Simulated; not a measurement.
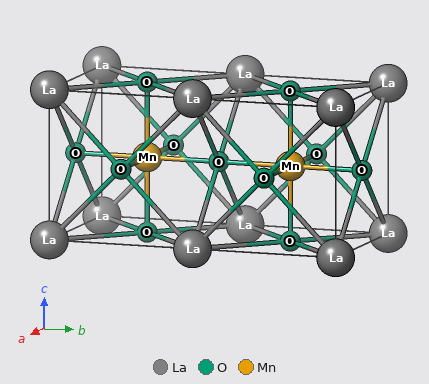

View slightly off an axis, drawn as a ball-and-stick model. The simulation cell is outlined; an atom on or near a face, edge or corner is repeated at each equivalent position.

```xyz
10
Lattice="3.8619 0.0000 0.0000 0.0000 7.7237 0.0000 0.0000 0.0000 3.8619" Properties=species:S:1:pos:R:3 pbc="T T T"
La    0.0000    0.0000    0.0000
La    0.0000    3.8619    0.0000
O     1.9309    1.9309    0.0000
O     1.9309    5.7928    0.0000
O     0.0000    1.9309    1.9309
O     0.0000    5.7928    1.9309
O     1.9309    0.0000    1.9309
O     1.9309    3.8619    1.9309
Mn    1.9309    1.9309    1.9309
Mn    1.9309    5.7928    1.9309
```

The numbers come from an electronic-structure code, DFT, PAW plane waves, r2SCAN, using a basis cut at 500 eV, k-grid 6×3×6, Fermi-Dirac smearing of 0.1 eV, collinear spins.

Which atoms carry moments, and how do they order in this cell?

Answer. In the lowest state found: ferromagnetic (within this cell). Site moments: 2 Mn +3.3 μB. The net spin moment of the whole cell is 8.0 μB, including what lies between the atoms and on sites without an arrow.

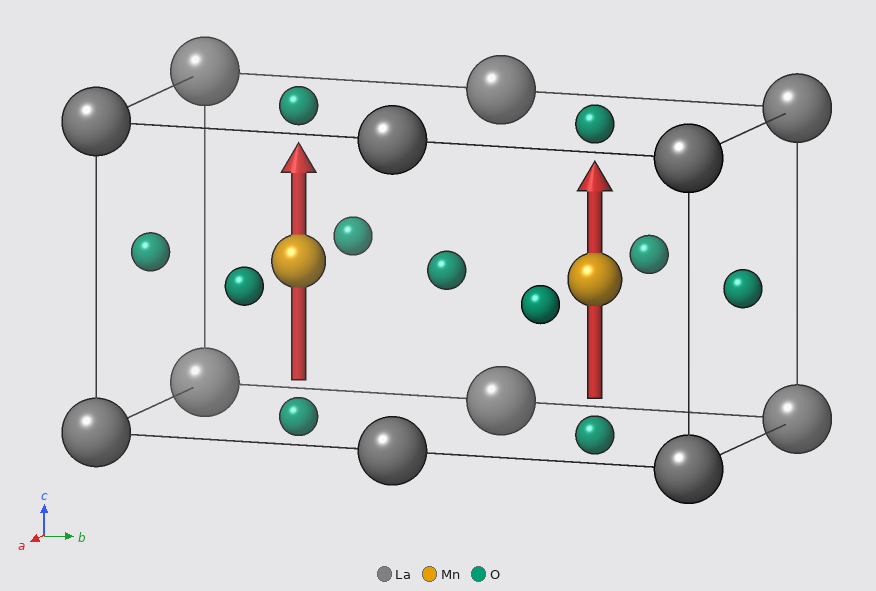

Arrows are the site magnetic moments above 0.25 μB (those induced on non-metal atoms are left out); longer means larger, and red and blue are up and down (without spin-orbit coupling the axis itself is arbitrary).

The structure is a structure as deposited in the Crystallography Open Database, scaled to 98.6 % of the listed volume; no relaxation was done. An electronic-structure calculation with the program was run on it.

At this level of theory the cell isn't at rest (compressed, at 6 GPa), so its distances can differ from those at equilibrium, the more so the softer the solid, and its magnetic state may change on relaxation.

Run time: the run behind this (10 atoms in its input) took 46 s (wall time) on 2 threads (processor not recorded). The program was a development build.
